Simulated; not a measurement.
## Electronic structure of Na$_{2}$S in real space

Input

```
crystal:
  lattice:
    - [0.0, 3.263, 3.263]
    - [3.263, 0.0, 3.263]
    - [3.263, 3.263, 0.0]
  atoms:
    - { symbol: Na, position: [0.1580600674, 0.1580600674, 0.3419399326] }
    - { symbol: Na, position: [0.75, 0.75, 0.75] }
    - { symbol: S, position: [0.0, 0.0, 0.0] }
basis:
  ecutwfc: 420
kpoints:
  mp_grid: { grid: [8, 8, 8] }
hamiltonian:
  xc: pbesol
scf:
  occupations: { method: gaussian, width: 0.05 }
output:
  forces: true
  stress: true
  eigenvalues: true
  write_density: true
  write_potential: true
  elf: true
  volumetric_format: npy
```

Launched as:

```sh
dft run input.yaml --threads 1 --pin off --max-ram 2560MiB --backend cpu --events-out ev --progress --plain --runs-dir out
```

Below, planes, directions and counts refer to the conventional cell (a = 4.61 Å, b = 4.61 Å, c = 6.53 Å, α = 90.00°, β = 90.00°, γ = 90.00°).

Space group Imm2; changed on purpose from its base cell (atom 1 (Na) moved by (+0.000, -0.600) A along [1 1 0] and z); not relaxed (largest force 1.3 eV/Å).

Computed with DFT PBEsol, scalar-relativistic, plane waves, PAW.

Core electrons are frozen (PAW), and the valence fields are smoothed inside the atomic spheres.

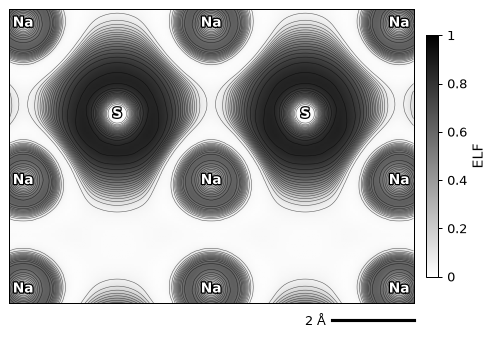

Figure 1. Electron localisation function on the (100) plane of the conventional cell.

Q: What do the fields say about this system?

A:
- The section cuts through Na and S sites.
- Na–S (2.83 Å): the ELF peaks at about 0.85 in the valence shell of S, 0.9 Å from its nucleus, and falls to about 0 next to Na; a closed-shell, largely ionic contact.
- The features right at Na lie inside the PAW spheres, where the map follows smoothed inner orbitals and isn't to be read closely.

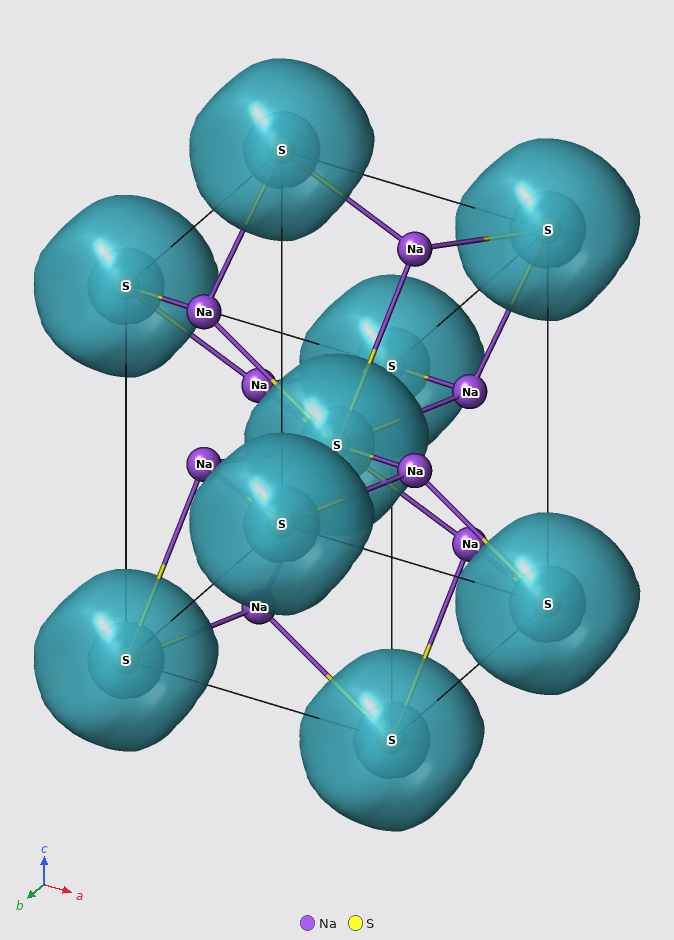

Figure 2. Isosurface of the ELF at 0.75 (cyan), seen at an oblique angle. Only the valence region is drawn (cores and ρ < 0.01 e/Å³ removed). Sticks mark near contacts.

Q: What do the ELF domains correspond to?

A: At this value the surface marks out two regions wrapped around S (the valence shell of each), counted in one cell of 6 atoms. Regions shared between cells count once. Profiles from the grid: Na–S (2.53 Å): the ELF peaks at about 0.85 in the valence shell of S, 0.8 Å from its nucleus, and falls to about 0.05 next to Na: a largely ionic contact.

Q: Metal or insulator at this level of theory?

A: It is gapped, with a Kohn–Sham gap of 2.2 eV on the k-point mesh, an upper bound to the gap of this method.

The PBEsol single point behind this (3 atoms in its input) took 11 s of wall time on one thread of Arm Neoverse V2, with a peak memory of 0.39 GiB. The host was shared, so the time is rough. The program was a development build.
